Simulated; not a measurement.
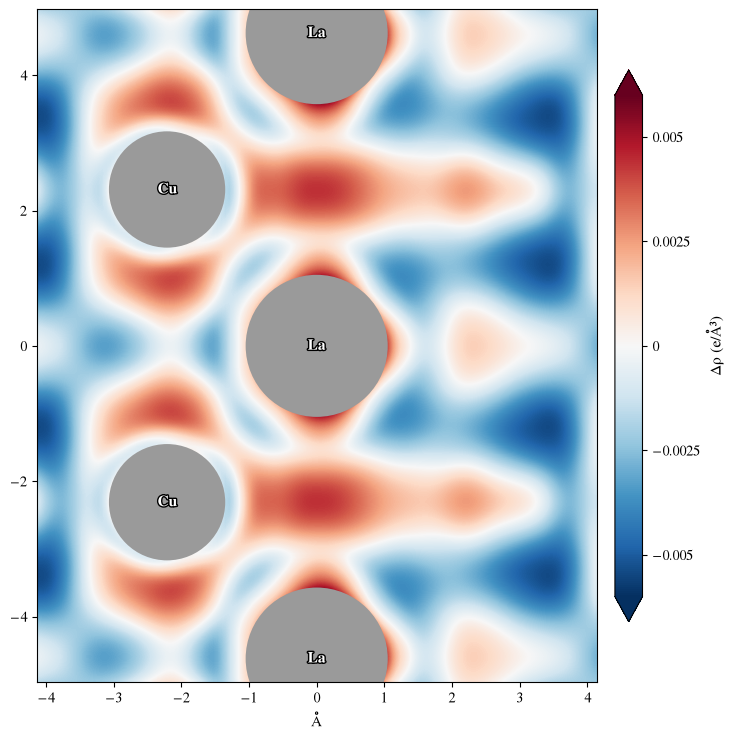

LaCu: difference of two self-consistent densities at the same geometry, ρ(r2SCAN) − ρ(PBE), on the (001) plane of the conventional cell. Grey discs cover the cores, where the PAW densities can't be compared. Cores are masked to 1.0 Å (La) and 0.9 Å (Cu).

Space group Pnma. The cell comes from a database of computed structures, not from a measurement.

Both runs: unnamed code, scalar-relativistic, plane waves and PAW, same cutoff, k-points and PAW files (made with PBE).

Q: What differs between the two levels of theory?

A: Against PBE, and outside the masked cores, the largest gain lies at the edge of the masked core of La, and the largest loss, 0.006 e/Å³, lies 1.9 Å from a lanthanum nucleus and 2.3 Å from a copper one.
Bader charges are La +0.99 and Cu −0.99 e with PBE and La +1.09 and Cu −1.09 e with r2SCAN. Among metals such charges hang on how the charge between the atoms is shared out.
At this volume the pressure is 1 GPa with PBE and 0 GPa with r2SCAN.

Run times: 3.8 min (r2SCAN) and 2.8 min (base cell), on 2 threads of Arm Neoverse N1 (shared host).
